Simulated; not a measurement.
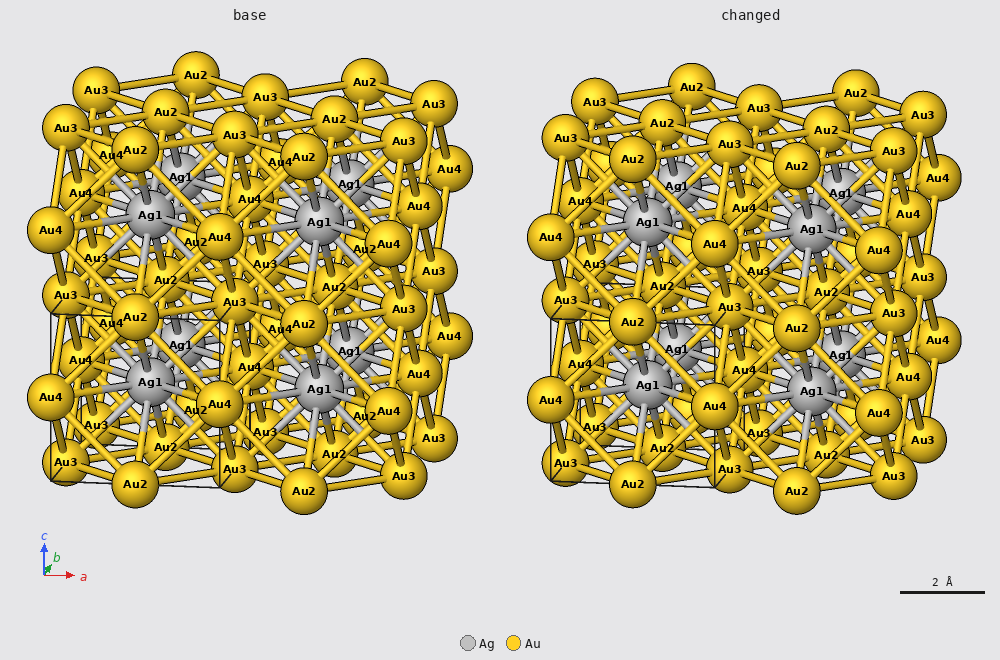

Left: a symmetric starting cell of AgAu3. Right: the same structure after one change, at the same scale. The picture is a ball-and-stick view of the cell of the calculation, repeated 2 × 2 × 2 with one cell outlined, seen slightly off an axis.

The calculation used DFT r2SCAN, scalar-relativistic, plane waves, PAW. Set-up: plane-wave cutoff 500 eV; k-point mesh 10 × 10 × 10; occupations gaussian; smearing width 0.1 eV; no spin polarisation.

Which change leads from the left to the right?

All lengths are scaled by −2.9 % (volume −8.3 %), the atoms keeping their fractional coordinates. No relaxation follows. The starting cell wasn't computed here and needn't be at equilibrium, so the pressure needn't be due to the change alone.

And its effect?

The pressure is 14.9 GPa (not all of it need come from the change, since the unchanged cell can be under pressure at this level too). All forces vanish by symmetry. Among the bonded contacts that change: Ag–Au 2.914 → 2.831 Å, Au–Au 2.914 → 2.831 Å. The space group stays Pm-3m (No. 221).

Run time: the r2SCAN single point behind this (4 atoms in its input) needed 38 s of wall time on one thread (processor not recorded). Command: `dft run input.yaml --threads 1 --pin off --max-ram 1331MiB --backend cpu --events-out ev --progress --plain --runs-dir out`. The program was a development build.
